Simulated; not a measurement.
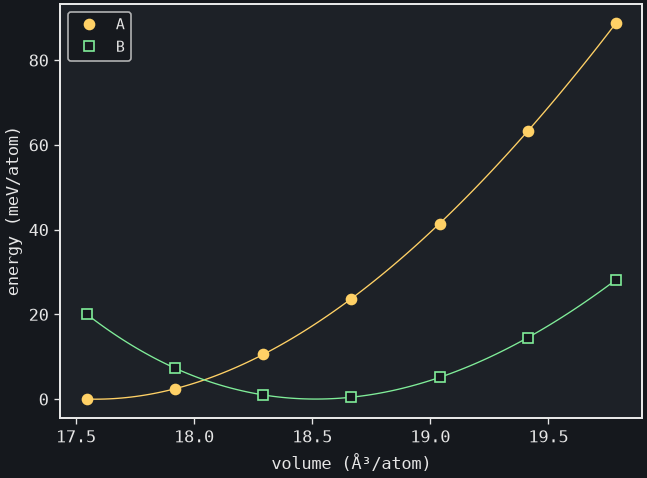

The figure compares two calculations of the energy against volume, each curve from its own zero. The first is for LaN, space group P4/nmm (No. 129).

The cell holds 4 atoms.

Computed with an electronic-structure code: plane-wave DFT, no spin polarisation; energies at scaled volumes of the given cell, shape and fractions fixed, counted from the fit's minimum, third-order Birch-Murnaghan fit. Level: LDA.

- k mesh: 6×6×7
- occupations: Fermi–Dirac
- smearing width: 0.05 eV
- potentials: built-in PAW
- wave cutoff: 420 eV
- density cutoff: 1680 eV

In the second, the level changes from LDA to r2SCAN. The second calculation uses wave cutoff 500.0 eV.

Which of A and B is the second calculation, and what did the change do?

B. The equilibrium volume rises from 17.58 to 18.52 Å³/atom (+5.3 %) and the bulk modulus falls from 126 to 116 GPa (−7.9 %).

For LDA, limits of the calculation: the fit and the printed pressures may not fully agree, or the minimum may lie near the end of the range; the atomic fractions, and in a volume scan the shape, are frozen while scaling, which makes layered, chain and framework solids too stiff.

For r2SCAN, limits of the calculation: state may lie high; the atomic fractions, and in a volume scan the shape, are frozen while scaling, which makes layered, chain and framework solids too stiff.

V0 and the bulk modulus come from third-order Birch–Murnaghan fits.

Wall-clock times with 4 atoms in the input: LDA single point (7 runs), 2.8 to 4.2 s each; r2SCAN single point (7 runs), 7 to 9 s each; LDA equation of state, 23 s; r2SCAN equation of state, 54 s. They ran on 2 threads of Arm Neoverse V1. This isn't a like-for-like benchmark. The hosts were shared with other jobs. The program was a development build.
